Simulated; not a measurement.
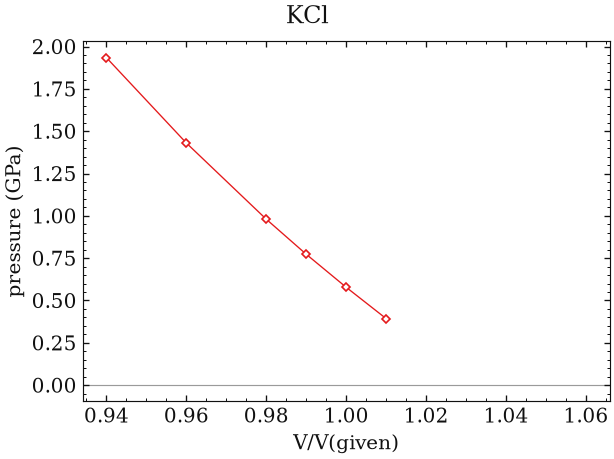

The plot gives the computed pressure against V/V(given) for KCl, space group Fm-3m (No. 225).

Cell as given: a = 4.463 Å, b = 4.463 Å, c = 4.463 Å, α = 60.00°, β = 60.00°, γ = 60.00°; 2 atoms.

Computed with an electronic-structure code: periodic Kohn-Sham DFT of a crystal at fixed atoms, scaled to the stated factor times the given cell; pressure positive in compression. Level: PBE.

method all-electron PAW; relativity scalar; k mesh 7×7×7; occupations Fermi–Dirac; smearing width 0.03 eV; nucleus Gaussian.

V(given) is 31.44 Å³/atom.

The points at V/V(given) 1.02, 1.04 and 1.06 are left out of the plot. What values does the calculation give there?

```tsv
V/V(given)	pressure (GPa)
1.02	0.219
1.04	-0.102
1.06	-0.388
```

Run times: 9 timed runs behind this (inputs of 2 atoms) took 2.5 to 7.9 s of wall time each (median 2.6 s), on one thread of Arm Neoverse V1 or Intel Xeon Platinum 8488C (Sapphire Rapids). The hosts were shared, and the program was a development build.
